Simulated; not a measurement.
```
CELL_PARAMETERS angstrom
3.97970 0.00000 0.00000
0.00000 3.97970 0.00000
0.00000 0.00000 3.97970
ATOMIC_POSITIONS crystal
Sn 0.00000 0.00000 0.00000
Pt 0.00000 0.50000 0.50000
Pt 0.50000 0.00000 0.50000
Pt 0.50000 0.50000 0.00000
```

Space group Pm-3m.

Level of theory: DFT LDA, scalar-relativistic, plane waves, PAW.

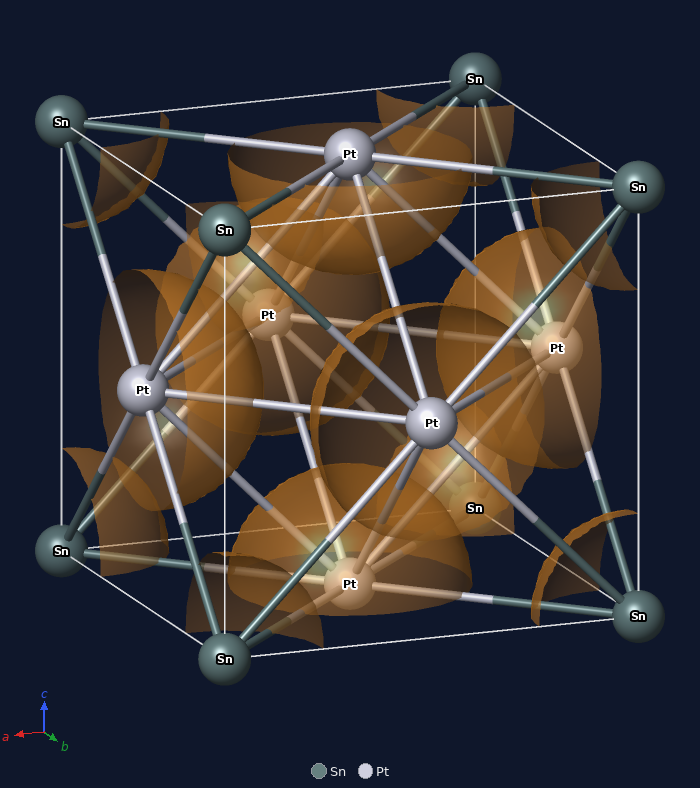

SnPt3. Isosurface of the valence charge density (pseudo) at 0.6 e/Å³ (orange), seen at an oblique angle. Sticks mark near contacts.

Question: What does this surface tell about the bonding?

Answer: At this value the density breaks into separate islands; it holds about 80 % of the electrons treated as valence (semicore included). It bridges none of the near contacts. It is pinched off along the sampled Sn–Pt (2.81 Å) and Pt–Pt (2.81 Å) contacts. On the grid the lowest density along these lines, outside the cores, is 0.32 e/Å³ (Sn–Pt, 2.81 Å) and 0.36 e/Å³ (Pt–Pt, 2.81 Å).

Question: Metal or insulator at this level of theory?

Answer: It has no gap at the Fermi level at this level of theory.

A run of the LDA cell relaxation behind this (4 atoms in its input) took 40 s of wall time on one thread of Intel Xeon Platinum 8259CL (Skylake/Cascade Lake), with a peak memory of 0.47 GiB. The host was shared, and the program was a development build.
